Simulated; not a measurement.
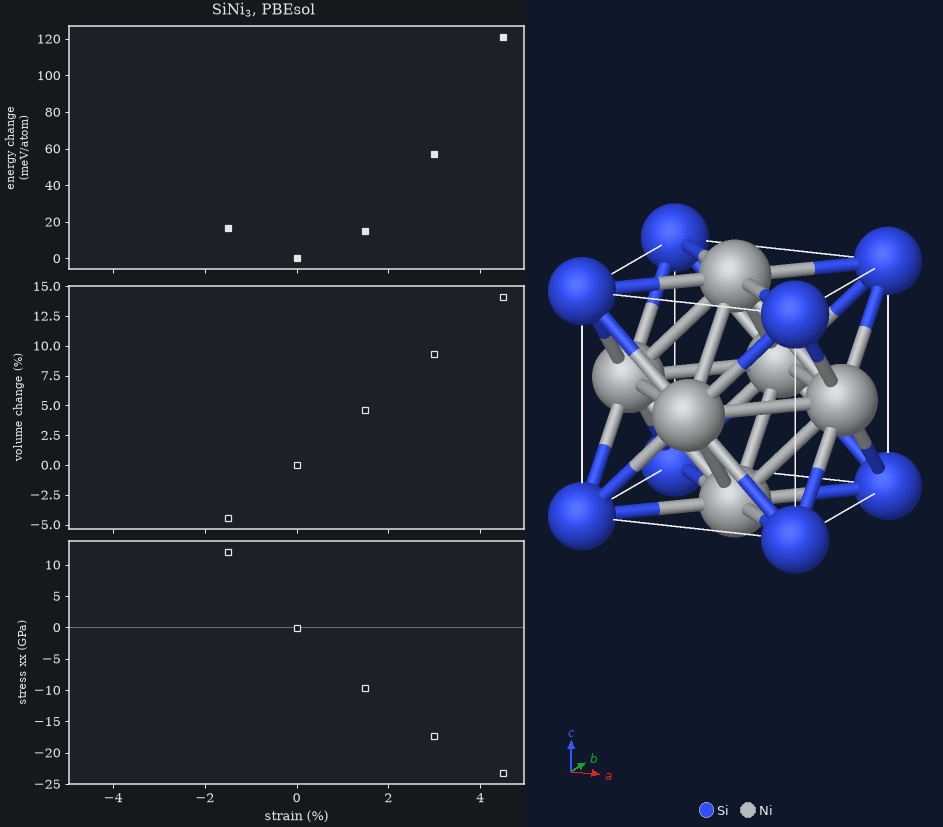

The picture above shows the energy change, volume change and stress xx against strain for SiNi₃, space group Pm-3m (No. 221). The cell is drawn beside the plot.

The given structure:
```yaml
crystal:
  lattice:
    - [3.46125, 0.00000, 0.00000]
    - [0.00000, 3.46125, 0.00000]
    - [0.00000, 0.00000, 3.46125]
  atoms:
    - { symbol: Si, position: [0.00000, 0.00000, 0.00000] }
    - { symbol: Ni, position: [0.00000, 0.50000, 0.50000] }
    - { symbol: Ni, position: [0.50000, 0.00000, 0.50000] }
    - { symbol: Ni, position: [0.50000, 0.50000, 0.00000] }
```

Calculation: energy, stress and cell of a relaxed crystal along a series of strains, atoms and what the cell freedom names relaxed within the symmetry; stress is positive in compression; plane waves with PAW datasets, Γ-centred k mesh; energies extrapolated to zero smearing. Level: PBEsol, no spin polarisation.

wave cutoff 420 eV; k mesh 16×16×16; occupations Gaussian; smearing width 0.1 eV; strain kind isotropic; cell freedom cell held, all vectors scaled.

The stress yy equals the stress xx; the stress zz equals the stress xx.

The points at strain −4.5 % and −3.0 % are left out of the plot. What values does the calculation give there?

```
strain (%)  energy change (meV/atom)  volume change (%)  stress xx (GPa)
      -4.5                       167             -12.90            45.77
      -3.0                        70              -8.73            27.14
```

Limits of the calculation: no spin polarisation, a magnetic state may lie lower.

Run times: 7 timed runs behind this (PBEsol single point; inputs of 4 atoms) needed 10 to 15 s of wall time each (median 12 s), on one thread of Arm Neoverse V1 or Arm Neoverse V2. Launch command: `dft run input.yaml --threads 1 --pin off --max-ram 2560MiB --backend cpu --events-out ev --progress --plain --runs-dir out`. The hosts were shared with other jobs. The program was a development build.
